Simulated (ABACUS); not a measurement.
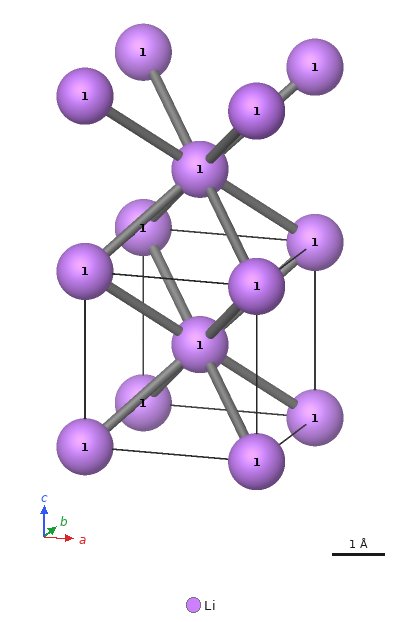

Figure 1. The structure (ball-and-stick view of the cell 2 times as large as that of the calculation, set on its symmetry axes, repeated 1 × 1 × 2, seen slightly off an axis; atoms are numbered from 1 in the order of the input).

## Electronic-structure run, with input and output: Li (part 1 of 2)

System: Li (Im-3m, 1 atom in the cell).
Method: Kohn-Sham DFT of a periodic cell, WC, unnamed-code NC PBE, no spin polarisation (ABACUS 3.10.1).

The structure derives from an entry of the Crystallography Open Database.

## The input
```
INPUT_PARAMETERS
suffix              Li
calculation         scf
basis_type          pw
pseudo_dir          ./
symmetry            1
dft_functional      wc
ecutwfc             76
pseudo_rcut         7
nspin               1
nbands              12
ks_solver           dav
smearing_method     fd
smearing_sigma      0.00367493
scf_thr             1e-08
scf_nmax            100
mixing_type         broyden
mixing_beta         0.7
cal_force           1
cal_stress          1
out_chg             1
kpar                4
```

## File STRU
```
ATOMIC_SPECIES
Li 6.9400 Li.upf

LATTICE_CONSTANT
1.8897261246

LATTICE_VECTORS
-1.7546500000 1.7546500000 1.7546500000
1.7546500000 -1.7546500000 1.7546500000
1.7546500000 1.7546500000 -1.7546500000

ATOMIC_POSITIONS
Direct

Li
0.0
1
0.0000000000 0.0000000000 0.0000000000 1 1 1
```

## File KPT
```
K_POINTS
0
Gamma
9 9 9 0 0 0
```

Launch command:
```bash
OMP_NUM_THREADS=1 mpirun -np 4 abacus > log
```

## What the program printed
```
ABACUS v3.10.1

               Atomic-orbital Based Ab-initio Computation at UStc

 ------------------------------------------------------------------------------------

 READING GENERAL INFORMATION
                           global_out_dir = OUT.Li/
                           global_in_card = INPUT
                               pseudo_dir = ./
                              orbital_dir =
                                    DSIZE = 4
                                    GSIZE = 1

 READING UNITCELL INFORMATION
                                    ntype = 1
                  lattice constant (Bohr) = 1.88973
              lattice constant (Angstrom) = 1

 READING ATOM TYPE 1
                               atom label = Li
                      L=0, number of zeta = 1
                      L=1, number of zeta = 1
                      L=2, number of zeta = 1
             number of atom for this type = 1

                        TOTAL ATOM NUMBER = 1
DIRECT COORDINATES
    atom                   x                   y                   z     mag                  vx                  vy                  vz
taud_Li1            0.0000000000        0.0000000000        0.0000000000  0.0000        0.0000000000        0.0000000000        0.0000000000

                          Volume (Bohr^3) = 145.824
                             Volume (A^3) = 21.6088

 Lattice vectors: (Cartesian coordinate: in unit of a_0)
             -1.75465            +1.75465            +1.75465
             +1.75465            -1.75465            +1.75465
             +1.75465            +1.75465            -1.75465
 Reciprocal vectors: (Cartesian coordinate: in unit of 2 pi/a_0)
                   +0           +0.284957           +0.284957
            +0.284957                  +0           +0.284957
            +0.284957           +0.284957                  +0
 The esolver type has been set to : ksdft_pw

                PAO radial cut off (Bohr) = 7

 Read in pseudopotential file is Li.upf
                     pseudopotential type = NC
          exchange-correlation functional = PBE
                 nonlocal core correction = 0
                        valence electrons = 3
                                     lmax = 1
                           number of zeta = 2
                     number of projectors = 4
                           L of projector = 0
                           L of projector = 0
                           L of projector = 1
                           L of projector = 1
 XC functional updated to : wc
          exchange-correlation functional = WC
     initial pseudo atomic orbital number = 2

 SETUP THE ELECTRONS NUMBER
            electron number of element Li = 3
      total electron number of element Li = 3
            AUTOSET number of electrons:  = 3
                           occupied bands = 2
                                   NBANDS = 12
                                   NLOCAL = 9

%%%%%%%%%%%%%%%%%%%%%%%%%%%%%%%%%%%%%%%%%%%%%%%%%%%%%%%%%%%%%%%%%%%%%%%%%%%%%%%%%%%%%%%%%%%%%%%%%%%%%%%%%%
 Warning: the number of valence electrons in pseudopotential > 1 for Li: [He] 2s1
 Pseudopotentials with additional electrons can yield (more) accurate outcomes, but may be less efficient.
 If you're confident that your chosen pseudopotential is appropriate, you can safely ignore this warning.
%%%%%%%%%%%%%%%%%%%%%%%%%%%%%%%%%%%%%%%%%%%%%%%%%%%%%%%%%%%%%%%%%%%%%%%%%%%%%%%%%%%%%%%%%%%%%%%%%%%%%%%%%%

 SETUP THE PLANE WAVE BASIS
 energy cutoff for charge/potential (unit:Ry) = 304
            fft grid for charge/potential = [ 32, 32, 32 ]
                        fft grid division = [ 1, 1, 1 ]
        big fft grid for charge/potential = [ 32, 32, 32 ]
                                     nbxx = 32768
                                     nrxx = 32768

 SETUP PLANE WAVES FOR CHARGE/POTENTIAL
                    number of plane waves = 13067
                         number of sticks = 749

 PARALLEL PW FOR CHARGE/POTENTIAL
     PROC   COLUMNS(POT)             PW
        1            749          13067
 --------------- sum -------------------
        1            749          13067
                            number of |g| = 158
                                  max |g| = 27.4458
                                  min |g| = 0

----------- Double Check Mixing Parameters Begin ------------
mixing_type: broyden
mixing_beta: 0.7
mixing_gg0: 1
mixing_gg0_min: 0.1
mixing_ndim: 8
----------- Double Check Mixing Parameters End ------------

 LATTICE VECTORS: (CARTESIAN COORDINATE: IN UNIT OF A0)
             -1.75465            +1.75465            +1.75465
             +1.75465            -1.75465            +1.75465
             +1.75465            +1.75465            -1.75465
                       right hand lattice = 1
                                   NORM_A = 3.03914
                                   NORM_B = 3.03914
                                   NORM_C = 3.03914
                           ALPHA (DEGREE) = 109.471
                           BETA  (DEGREE) = 109.471
                           GAMMA (DEGREE) = 109.471

 The lattice vectors have been changed (STRU_SIMPLE.cif)

(for optimal symmetric configuration:)
                             BRAVAIS TYPE = 2
                     BRAVAIS LATTICE NAME = 02. Cubic I (body-centered)
                                    ibrav = 2
                                    IBRAV = 2
                                  BRAVAIS = BODY CENTERED CUBIC
                       LATTICE CONSTANT A = 3.5093
Original cell was already a primitive cell.
                        ROTATION MATRICES = 48
              PURE POINT GROUP OPERATIONS = 48
                   SPACE GROUP OPERATIONS = 48
                              POINT GROUP = O_h
               POINT GROUP IN SPACE GROUP = O_h

 SETUP K-POINTS
                                    nspin = 1
                   Input type of k points = Monkhorst-Pack(Gamma)
                                   nkstot = 729
                       right hand lattice = 1
(for reciprocal lattice: )
                             BRAVAIS TYPE = 3
                     BRAVAIS LATTICE NAME = 03. Cubic F (face-centered)
                                    ibrav = 3
                       right hand lattice = 1
(for k-lattice: )
                             BRAVAIS TYPE = 3
                     BRAVAIS LATTICE NAME = 03. Cubic F (face-centered)
                                    ibrav = 3
                       right hand lattice = 1
                        ROTATION MATRICES = 48
                               nkstot_ibz = 35
K-POINTS REDUCTION ACCORDING TO SYMMETRY
     IBZ    DIRECT_X    DIRECT_Y    DIRECT_Z  WEIGHT  ibz2bz
       1  0.00000000  0.00000000  0.00000000  0.0014       0
       2 -0.11111111  0.11111111  0.00000000  0.0165       1
       3 -0.22222222  0.22222222  0.00000000  0.0165       2
       4 -0.33333333  0.33333333  0.00000000  0.0165       3
       5 -0.44444444  0.44444444  0.00000000  0.0165       4
       6 -0.22222222  0.11111111  0.11111111  0.0329      10
       7 -0.11111111 -0.22222222  0.33333333  0.0658      11
       8 -0.44444444  0.33333333  0.11111111  0.0658      12
       9  0.44444444  0.44444444  0.11111111  0.0329      13
      10 -0.22222222 -0.22222222  0.44444444  0.0329      20
      11  0.44444444  0.33333333  0.22222222  0.0658      21
      12  0.33333333  0.33333333  0.33333333  0.0110      30
      13 -0.11111111 -0.11111111  0.33333333  0.0110      91
      14 -0.11111111 -0.22222222  0.44444444  0.0329      92
      15  0.44444444  0.33333333  0.11111111  0.0329      93
      16 -0.11111111  0.11111111  0.11111111  0.0082      98
      17  0.44444444  0.22222222  0.22222222  0.0329     101
      18  0.33333333  0.33333333  0.22222222  0.0329     102
      19 -0.22222222  0.22222222  0.11111111  0.0329     106
      20 -0.33333333  0.33333333  0.11111111  0.0329     114
      21 -0.33333333  0.22222222  0.22222222  0.0329     115
      22 -0.44444444  0.44444444  0.11111111  0.0329     122
      23 -0.44444444  0.33333333  0.22222222  0.0658     123
      24  0.44444444  0.44444444  0.22222222  0.0329     131
      25  0.44444444  0.33333333  0.33333333  0.0329     132
      26  0.22222222  0.22222222  0.33333333  0.0110     182
      27 -0.22222222  0.22222222  0.22222222  0.0082     187
      28 -0.33333333  0.33333333  0.22222222  0.0329     195
      29 -0.44444444  0.44444444  0.22222222  0.0329     203
      30 -0.44444444  0.33333333  0.33333333  0.0329     204
[... 5 further k points ...]

                               nkstot now = 35
[... K-POINTS DIRECT COORDINATES: 35 rows ...]

           k-point number in this process = 9
       minimum distributed K point number = 8
[... stars of the k points ...]

[... K-POINTS CARTESIAN COORDINATES: 9 rows ...]

[... K-POINTS DIRECT COORDINATES: 9 rows ...]

 SETUP PLANE WAVES FOR WAVE FUNCTIONS
     energy cutoff for wavefunc (unit:Ry) = 76
              fft grid for wave functions = [ 32, 32, 32 ]
                    number of plane waves = 2315
                         number of sticks = 233

 PARALLEL PW FOR WAVE FUNCTIONS
     PROC   COLUMNS(POT)             PW
        1            233           2315
 --------------- sum -------------------
        1            233           2315

 SETUP NONLOCAL PSEUDOPOTENTIALS IN PLANE WAVE BASIS
 Li non-local projectors:
 projector 1 L=0
 projector 2 L=0
 projector 3 L=1
 projector 4 L=1
      TOTAL NUMBER OF NONLOCAL PROJECTORS = 8

 Init Non-Local PseudoPotential table :
 Init Non-Local-Pseudopotential done.

                                     npwx = 1635

 Make real space PAO into reciprocal space.
       max mesh points in Pseudopotential = 701
     dq(describe PAO in reciprocal space) = 0.01
                                    max q = 1050

 number of pseudo atomic orbitals for Li is 2
WARNING: norm of atomic wavefunction # 2 of atomic type Li is 0.972901, renormalized

 -------------------------------------------
 SELF-CONSISTENT
 -------------------------------------------
                                 init_chg = atomic

 PW ALGORITHM --------------- ION=   1  ELEC=   1--------------------------------
 Notice: Threshold on eigenvalues was too large.
 hsover_error=0.03 > DRHO=0.00306577
 Origin diag ethr = 0.01
 New diag ethr = 0.000102192

 Density error is 0.00307632207876
                          Error Threshold = 0.000102192468035
```
